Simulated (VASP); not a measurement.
**Electronic-structure run, with input and output: TaN (part 1 of 2)**

System: TaN (4 atoms in the cell).
Method: Kohn-Sham DFT of a periodic cell, PBE, VASP PAW PBE potentials, hard, no spin polarisation (VASP 6.6.1).

The structure derives from a Materials Project entry.

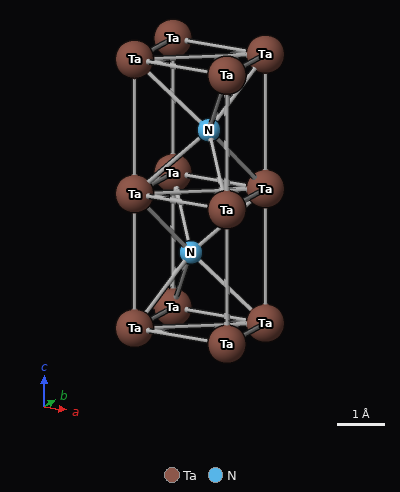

Fig. 1: The structure (ball-and-stick view of the cell of the calculation, seen slightly off an axis).

**INCAR**
```
ALGO = Normal
EDIFF = 1E-7
ENCUT = 900
GGA = PE
ISIF = 2
ISMEAR = -1
LASPH = T
LCHARG = F
LMAXMIX = 4
LREAL = F
LWAVE = F
NELM = 60
PREC = Accurate
SIGMA = 0.05
```

**KPOINTS**
```
k-points
0
Gamma
  10 10 5
```

**KPOINTS_OPT**
```
path GMKGALHA,LM,KH
10
line-mode
reciprocal
 0.0000000000  0.0000000000  0.0000000000  G
 0.5000000000  0.0000000000  0.0000000000  M

 0.5000000000  0.0000000000  0.0000000000  M
 0.3333333333  0.3333333333  0.0000000000  K

 0.3333333333  0.3333333333  0.0000000000  K
 0.0000000000  0.0000000000  0.0000000000  G

 0.0000000000  0.0000000000  0.0000000000  G
 0.0000000000  0.0000000000  0.5000000000  A

 0.0000000000  0.0000000000  0.5000000000  A
 0.5000000000  0.0000000000  0.5000000000  L

 0.5000000000  0.0000000000  0.5000000000  L
 0.3333333333  0.3333333333  0.5000000000  H

 0.3333333333  0.3333333333  0.5000000000  H
 0.0000000000  0.0000000000  0.5000000000  A

 0.5000000000  0.0000000000  0.5000000000  L
 0.5000000000  0.0000000000  0.0000000000  M

 0.3333333333  0.3333333333  0.0000000000  K
 0.3333333333  0.3333333333  0.5000000000  H
```

**POSCAR**
```
TaN
1.0
    2.9217699809      0.0000000000      0.0000000000
   -1.4608849905      2.5303270275      0.0000000000
    0.0000000000      0.0000000000      5.9165150000
Ta N
2 2
Direct
    0.0000000000      0.0000000000      0.5000000000
    0.0000000000      0.0000000000      0.0000000000
    0.3333333333      0.6666666667      0.2500000000
    0.6666666667      0.3333333333      0.7500000000
```

Launched with:
```bash
cat potpaw_PBE.64/Ta_pv/POTCAR potpaw_PBE.64/N_h/POTCAR > POTCAR
mpirun -np 1 vasp_std > vasp.out
```

**OSZICAR**
```
N       E                     dE             d eps       ncg     rms          rms(c)
DAV:   1     0.353370795577E+03    0.35337E+03   -0.24579E+04  1680   0.254E+03
DAV:   2    -0.208223438352E+02   -0.37419E+03   -0.36219E+03  1960   0.570E+02
DAV:   3    -0.485840841085E+02   -0.27762E+02   -0.26957E+02  2156   0.121E+02
DAV:   4    -0.493244802733E+02   -0.74040E+00   -0.73101E+00  2044   0.185E+01
DAV:   5    -0.493480212853E+02   -0.23541E-01   -0.23494E-01  2172   0.284E+00    0.320E+01
DAV:   6    -0.443270012074E+02    0.50210E+01   -0.33505E+01  2084   0.356E+01    0.145E+01
DAV:   7    -0.440918686109E+02    0.23513E+00   -0.22006E+00  2020   0.978E+00    0.825E+00
DAV:   8    -0.440506851048E+02    0.41184E-01   -0.20276E-01  1992   0.425E+00    0.520E-01
DAV:   9    -0.440467888127E+02    0.38963E-02   -0.27874E-02  2140   0.100E+00    0.191E-01
DAV:  10    -0.440466752983E+02    0.11351E-03   -0.26085E-03  2264   0.490E-01    0.423E-02
DAV:  11    -0.440466410869E+02    0.34211E-04   -0.20236E-04  2264   0.111E-01    0.114E-02
DAV:  12    -0.440466416260E+02   -0.53907E-06   -0.14570E-05  2112   0.310E-02    0.522E-03
DAV:  13    -0.440466412276E+02    0.39841E-06   -0.10391E-06  2312   0.766E-03    0.157E-03
DAV:  14    -0.440466412395E+02   -0.11876E-07   -0.51147E-08  1236   0.210E-03
   1 F= -.44046641E+02 E0= -.44041592E+02  d E =-.100988E-01
       N       E                     dE             ncg
DAV:   1     0.439267532654E+04   -0.36615E+05     1680
DAV:   2    -0.107116855505E+05   -0.15104E+05     1896
DAV:   3    -0.118574248954E+05   -0.11457E+04     2360
DAV:   4    -0.118919916217E+05   -0.34567E+02     2068
DAV:   5    -0.118931935559E+05   -0.12019E+01     2176
DAV:   6    -0.118932296912E+05   -0.36135E-01     2160
DAV:   7    -0.118932305997E+05   -0.90854E-03     2244
DAV:   8    -0.118932306329E+05   -0.33156E-04     1880
DAV:   9    -0.118932306345E+05   -0.15831E-05     1512
DAV:  10    -0.118932306346E+05   -0.16118E-06     1320
DAV:  11    -0.118932306347E+05   -0.74024E-07     1288
       N       E                     dE             ncg
DAV:   1     0.394081011971E+04   -0.60890E+05     1680
DAV:   2    -0.111452067032E+05   -0.15086E+05     1956
DAV:   3    -0.121025543062E+05   -0.95735E+03     2184
DAV:   4    -0.121252873094E+05   -0.22733E+02     2076
DAV:   5    -0.121259253946E+05   -0.63809E+00     2176
DAV:   6    -0.121259421845E+05   -0.16790E-01     2108
DAV:   7    -0.121259425026E+05   -0.31811E-03     2184
DAV:   8    -0.121259425115E+05   -0.88356E-05     1728
DAV:   9    -0.121259425117E+05   -0.26164E-06     1368
DAV:  10    -0.121259425117E+05   -0.18286E-07     1312
       N       E                     dE             ncg
DAV:   1     0.600473563147E+05   -0.11285E+05      240
DAV:   2     0.578660637052E+05   -0.21813E+04      268
DAV:   3     0.577337809671E+05   -0.13228E+03      320
DAV:   4     0.577318598346E+05   -0.19211E+01      288
DAV:   5     0.577317958665E+05   -0.63968E-01      316
DAV:   6     0.577317950583E+05   -0.80824E-03      284
DAV:   7     0.577317950167E+05   -0.41615E-04      324
DAV:   8     0.577317950163E+05   -0.35745E-06      236
DAV:   9     0.577317950163E+05   -0.96770E-08      188
```

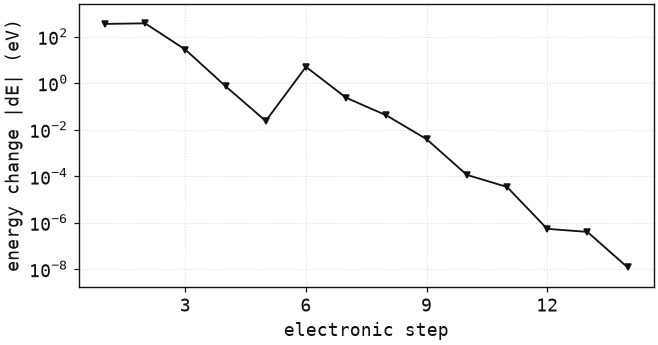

Fig. 2: Convergence of the self-consistent field: energy change |dE| against the electronic step. It takes 14 electronic steps. The density is held fixed in the first few steps, and dE rises again when its update begins.

**Parts of OUTCAR**
```
EDIFF = 1E-7
   ENCUT = 900
   GGA = PE
   ISIF = 2
   ISMEAR = -1
   LASPH = T
   LREAL = F
   NELM = 60
   PREC = Accurate

 ion  position               nearest neighbor table
   1  0.000  0.000  0.500-   3 2.24   4 2.24   4 2.24   3 2.24   4 2.24   3 2.24   2 2.96   2 2.96

   2  0.000  0.000  0.000-   3 2.24   4 2.24   4 2.24   3 2.24   4 2.24   3 2.24   1 2.96   1 2.96

   3  0.333  0.667  0.250-   1 2.24   2 2.24   1 2.24   2 2.24   1 2.24   2 2.24
   4  0.667  0.333  0.750-   1 2.24   2 2.24   1 2.24   2 2.24   1 2.24   2 2.24

  LATTYP: Found a hexagonal cell.
 ALAT       =     2.9217699809
 C/A-ratio  =     2.0249763119

  Lattice vectors:

 A1 = (   2.9217699809,   0.0000000000,   0.0000000000)
 A2 = (  -1.4608849905,   2.5303270275,   0.0000000000)
 A3 = (   0.0000000000,   0.0000000000,   5.9165150000)

Analysis of symmetry for initial positions (statically):
=====================================================================
 Subroutine PRICEL returns:
 Original cell was already a primitive cell.

 Routine SETGRP: Setting up the symmetry group for a
 hexagonal supercell.

 Subroutine GETGRP returns: Found 24 space group operations
 (whereof 12 operations were pure point group operations)
 out of a pool of 24 trial point group operations.

The static configuration has the point symmetry D_3d.
 The point group associated with its full space group is D_6h.

Analysis of symmetry for dynamics (positions and initial velocities):
=====================================================================
 Subroutine PRICEL returns:
 Original cell was already a primitive cell.

 Routine SETGRP: Setting up the symmetry group for a
 hexagonal supercell.

 Subroutine GETGRP returns: Found 24 space group operations
 (whereof 12 operations were pure point group operations)
 out of a pool of 24 trial point group operations.

The dynamic configuration has the point symmetry D_3d.
 The point group associated with its full space group is D_6h.

 Subroutine INISYM returns: Found 24 space group operations
 (whereof 12 operations are pure point group operations),
 and found     1 'primitive' translations

----------------------------------------------------------------------------------------

                                     Primitive cell

  volume of cell :      43.7410

  direct lattice vectors                    reciprocal lattice vectors
     2.921769981  0.000000000  0.000000000     0.342258291  0.197602916  0.000000000
    -1.460884991  2.530327027  0.000000000     0.000000000  0.395205833  0.000000000
     0.000000000  0.000000000  5.916515000     0.000000000  0.000000000  0.169018417

  length of vectors
     2.921769981  2.921769981  5.916515000     0.395205833  0.395205833  0.169018417

  position of ions in fractional coordinates (direct lattice)
     0.000000000  0.000000000  0.500000000
     0.000000000  0.000000000  0.000000000
     0.333333333  0.666666667  0.250000000
     0.666666667  0.333333333  0.750000000

  ion indices of the primitive-cell ions
   primitive index   ion index
                 1           1
                 2           2
                 3           3
                 4           4

----------------------------------------------------------------------------------------

 KPOINTS: k-points

Automatic generation of k-mesh.
 Grid dimensions read from file:
 generate k-points for:   10   10    5

 Generating k-lattice:

  Cartesian coordinates                     Fractional coordinates (reciprocal lattice)
     0.034225829  0.019760292  0.000000000     0.100000000  0.000000000  0.000000000
     0.000000000  0.039520583  0.000000000     0.000000000  0.100000000  0.000000000
     0.000000000  0.000000000  0.033803683     0.000000000  0.000000000  0.200000000

  Length of vectors
     0.039520583  0.039520583  0.033803683

  Shift w.r.t. Gamma in fractional coordinates (k-lattice)
     0.000000000  0.000000000  0.000000000

 Subroutine IBZKPT returns following result:
 ===========================================

 Found     42 irreducible k-points:

 Following reciprocal coordinates:
            Coordinates               Weight
  0.000000  0.000000  0.000000      1.000000
  0.100000  0.000000  0.000000      6.000000
  0.200000  0.000000  0.000000      6.000000
  0.300000  0.000000  0.000000      6.000000
  0.400000  0.000000  0.000000      6.000000
  0.500000  0.000000  0.000000      3.000000
  0.100000  0.100000  0.000000      6.000000
  0.200000  0.100000  0.000000     12.000000
  0.300000  0.100000  0.000000     12.000000
  0.400000  0.100000  0.000000     12.000000
  0.200000  0.200000  0.000000      6.000000
  0.300000  0.200000  0.000000     12.000000
  0.400000  0.200000  0.000000      6.000000
  0.300000  0.300000  0.000000      6.000000
  0.000000  0.000000  0.200000      2.000000
  0.100000  0.000000  0.200000     12.000000
  0.200000  0.000000  0.200000     12.000000
  0.300000  0.000000  0.200000     12.000000
  0.400000  0.000000  0.200000     12.000000
  0.500000  0.000000  0.200000      6.000000
  0.100000  0.100000  0.200000     12.000000
  0.200000  0.100000  0.200000     24.000000
  0.300000  0.100000  0.200000     24.000000
  0.400000  0.100000  0.200000     24.000000
 [... further k-points ...]
```
